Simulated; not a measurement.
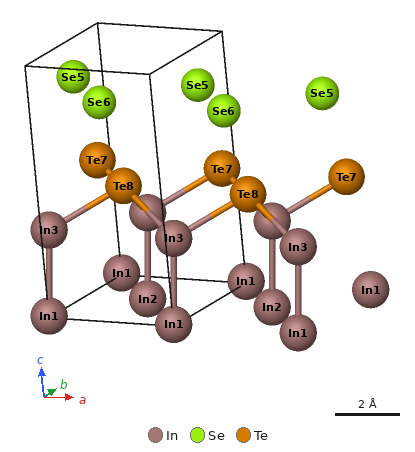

Crystalline In2TeSe (set up in R3m), before the relaxation. The picture is a ball-and-stick view of the cell of the calculation, repeated 2 × 1 × 1 with one cell outlined, seen slightly off an axis.

Case: 2 of 4 Se sites taken by Te, cell and atoms relaxed.

All numbers below come from an electronic-structure code, DFT PBEsol, scalar-relativistic, plane waves, PAW.

Input file:
```yaml
crystal:
  lattice:
    - [4.1555043029, 0.0, 0.0]
    - [0.0, 7.1975445836, 0.0]
    - [0.0, -2.3991815279, 8.5916498287]
  atoms:
    - { symbol: In, position: [0.0, 0.0022710371, 0.0068131114] }
    - { symbol: In, position: [0.5, 0.5022710371, 0.0068131114] }
    - { symbol: In, position: [0.0, 0.109960176, 0.3298805279] }
    - { symbol: In, position: [0.5, 0.609960176, 0.3298805279] }
    - { symbol: Se, position: [0.0, 0.6173004738, 0.8519014214] }
    - { symbol: Se, position: [0.5, 0.1173004738, 0.8519014214] }
    - { symbol: Te, position: [0.0, 0.8281683131, 0.4845049393] }
    - { symbol: Te, position: [0.5, 0.3281683131, 0.4845049393] }
basis:
  ecutwfc: 420
kpoints:
  mp_grid: { grid: [8, 6, 4] }
hamiltonian:
  xc: pbesol
scf:
  occupations: { method: gaussian, width: 0.01 }
output:
  forces: true
  stress: true
  eigenvalues: true
relax:
  adjacent_minimum: "off"
  f_tol: 0.015
  max_steps: 60
  cell: { stress_tol: 0.15 }
```

Run as
```bash
dft run input.yaml --threads 1 --pin off --max-ram 2560MiB --backend cpu --events-out ev --progress --plain --runs-dir out
```

### Predict the outcome.

The largest moves relative to the cell, 0.069 Å, are those of In1 and In2. In2 goes along [0 −1 −3]. By element the largest moves are In 0.069 Å, Te 0.066 Å, Se 0.062 Å. The volume changes by +0.1 %, with a 4.156 → 4.166 Å (+0.2 %), b 7.198 → 7.214 Å (+0.2 %), c 8.920 → 8.892 Å (−0.3 %), α 105.6° → 105.7°. Among the contacts that change: In3–Te7 2.742 → 2.807 Å, In1–Se5 2.744 → 2.685 Å. Bond angles that change, for instance: Se5–In1–Se6 98.5° → 101.7°, In1–Se5–In2 98.5° → 101.7°, Te7–In3–Te8 98.5° → 95.8°. The space group stays R3m (No. 160). After 4 accepted moves (6 points after the start) the energy has fallen by 22.5 meV per atom. The largest force component goes from 0.79 to 0.0038 eV/Å. The pressure goes from 0.40 to −0.01 GPa. The line search rejected the trial step at point 1 of the run. The SCF was repeated once at an unchanged geometry on a basis and grid sized afresh for the cell, which shifted the energy by less than 0.05 meV per atom at most. The run took 7 min on 1 thread of Intel(R) Xeon(R) 6975P-C (Granite Rapids), on a shared host, peak memory 1.2 GiB.

Step by step:

| step | E − E(0), meV/atom | largest force component, eV/Å | pressure, GPa | volume, Å³/atom | note |
| --- | --- | --- | --- | --- | --- |
| 0 | 0.00 | 0.7893 | 0.40 | 32.121 |  |
| 1 | 21.34 | 1.1598 | -0.72 | 32.330 | rejected |
| 2 | -21.75 | 0.0717 | -0.24 | 32.302 |  |
| 3 | -22.40 | 0.0474 | -0.04 | 31.957 |  |
| 4 | -22.52 | 0.0205 | 0.02 | 32.104 |  |
| 5 | -22.54 | 0.0038 | -0.01 | 32.153 |  |
| 6 | -22.55 | 0.0038 | -0.01 | 32.153 | same geometry, new basis |

After the run, drawn alike:

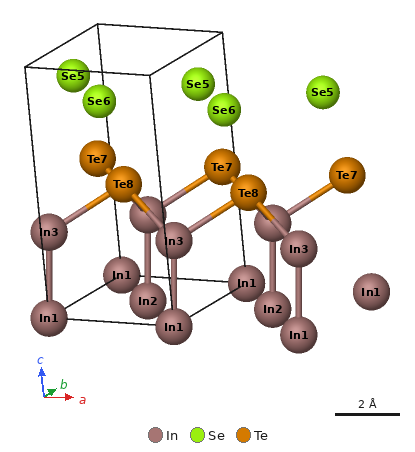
